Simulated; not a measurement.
```
O
1.0
     5.70281    0.00000    0.00000
     0.00000    3.32483    0.00000
    -2.39449    0.00000    3.64705
O
4
Direct
  0.52545 0.50000 0.15557
  0.02545 0.00000 0.15557
  0.47455 0.50000 0.84443
  0.97455 0.00000 0.84443
```

Space group C2/m; not relaxed (largest force 0.4 eV/Å); spin-polarised. Net moment 2.0 μB in the 2-atom cell of the calculation; not all magnetic orders were tried. The cell comes from a database of computed structures, not from a measurement.

All numbers below come from DFT PBE, scalar-relativistic, plane waves, PAW.

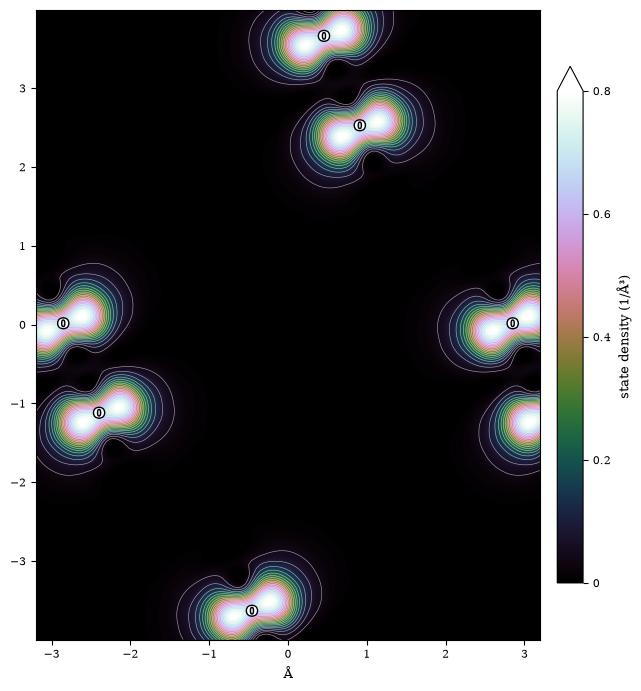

O. Density of the Kohn–Sham states from −0.6 to 0.0 eV about the valence-band maximum (the top of the valence band), scaled to one electron a cell: a map on the (010) plane of the conventional cell.

The plotted fields are those of the smooth pseudo-waves, so they aren't physical inside the PAW spheres.

**What is the character of these states?**

Projected on a minimal set of atomic orbitals (Löwdin), they are O 2p (over 95 %).
Its net spin polarisation is +100 % (up less down).
Little of the density lies between the atoms' surroundings.

Timing: of two timed runs behind this (inputs of 2 atoms), the shorter needed 25 s of wall time and the longer 58 s, on 2 threads of Intel Xeon at 2.5 GHz (Skylake/Cascade Lake). Launch command: `dft run input.yaml --threads 2 --pin off --max-ram 4096MiB --backend cpu --events-out ev --progress --plain --runs-dir out`. The hosts were shared with other jobs. The program was a development build.
